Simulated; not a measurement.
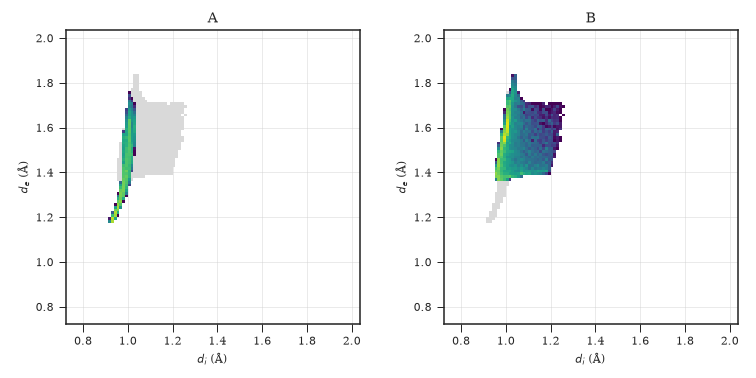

Fingerprint plots of the Hirshfeld surface computed for one B$_{2}$ unit (covalently bonded non-metal atoms) in NiB₂W₂ (Immm), each panel colouring one kind of contact over the whole plot in grey. The kinds are B···Ni, B···W, in shuffled order.

The surface is where the fragment's share of the procrystal density (the sum of the densities of spherically averaged neutral Hartree-Fock atoms) equals one half. d_i and d_e are the distances from the surface to the nearest nucleus inside and outside. From Rb on the atoms have core potentials, so only their outer electrons count.

Source of the atomic positions: the input geometry of an electronic-structure calculation (not necessarily at equilibrium).

```cif
data_structure
_symmetry_space_group_name_H-M 'P 1'
_symmetry_Int_Tables_number 1
_cell_length_a 3.2048
_cell_length_b 4.5745
_cell_length_c 7.1050
_cell_angle_alpha 90.000
_cell_angle_beta 90.000
_cell_angle_gamma 90.000
_cell_volume 104.16
loop_
_atom_site_label
_atom_site_type_symbol
_atom_site_fract_x
_atom_site_fract_y
_atom_site_fract_z
_atom_site_occupancy
Ni1 Ni 0.00000 0.00000 0.00000 1
B1 B 0.50000 0.70242 0.00000 1
B2 B 0.50000 0.29758 0.00000 1
W1 W 0.00000 0.50000 0.20030 1
W2 W 0.00000 0.50000 0.79970 1
Ni2 Ni 0.50000 0.50000 0.50000 1
B3 B 0.00000 0.20242 0.50000 1
B4 B 0.00000 0.79758 0.50000 1
W3 W 0.50000 0.00000 0.70030 1
W4 W 0.50000 0.00000 0.29970 1
```

Q: Which panel shows which contact, and what share of the surface does each take?

A: A: B···Ni, 37 % of the area, smallest d_i + d_e about 2.1 Å. B: B···W, 63 % of the area, smallest d_i + d_e about 2.3 Å.

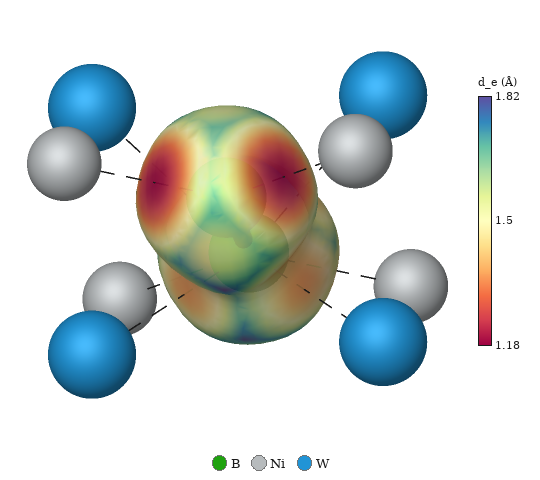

Hirshfeld surface computed for one B$_{2}$ unit (covalently bonded non-metal atoms) in NiB2W2 (Immm), coloured by d_e. Dashed lines lead to the closest neighbours outside.

Time and hardware: the PBE single point behind this (5 atoms in its input) took 2.9 min of wall time on one thread of Arm Neoverse V2. Launch command: `dft run input.yaml --threads 1 --pin off --max-ram 2560MiB --backend cpu --events-out ev --progress --plain --runs-dir out`. The host was shared, and the program was a development build.
